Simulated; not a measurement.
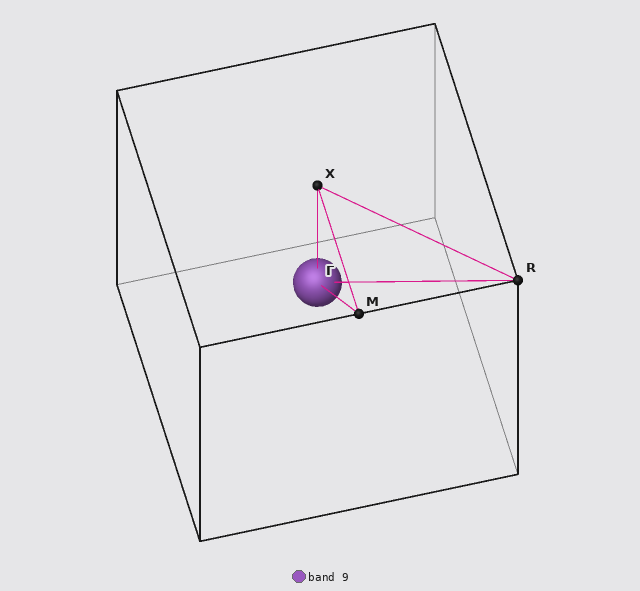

Constant-energy surfaces of RbCl (Pm-3m), 0.15 eV above the conduction-band minimum (one colour a band).

Computed with DFT LDA, scalar-relativistic, plane waves, PAW; levels and slopes on a dense k mesh at the converged density. No spin polarisation. Mesh 30×30×30, interpolated with the band slopes. The geometry was not relaxed. The cell comes from a database of computed structures, not from a measurement.

Masses come from a second pass at points close to the extrema; at the energies drawn a band may no longer be parabolic.

Q: Describe the band extrema that these surfaces surround.

A: Band 9 forms the conduction edge. Within this energy: one minimum at Γ, mass 0.35 mₑ in all directions.

Q: And the gap?

A: The gap is indirect, 4.53 eV at this level of theory, which underestimates gaps and can reorder valleys that lie close.

Spin-orbit coupling, left out here, can change the gap, its kind, the place of the band edges and the masses, since the compound holds Rb.

Cost: 33 s on 1 thread of Arm Neoverse V1, on a shared host, peak memory 0.56 GiB.
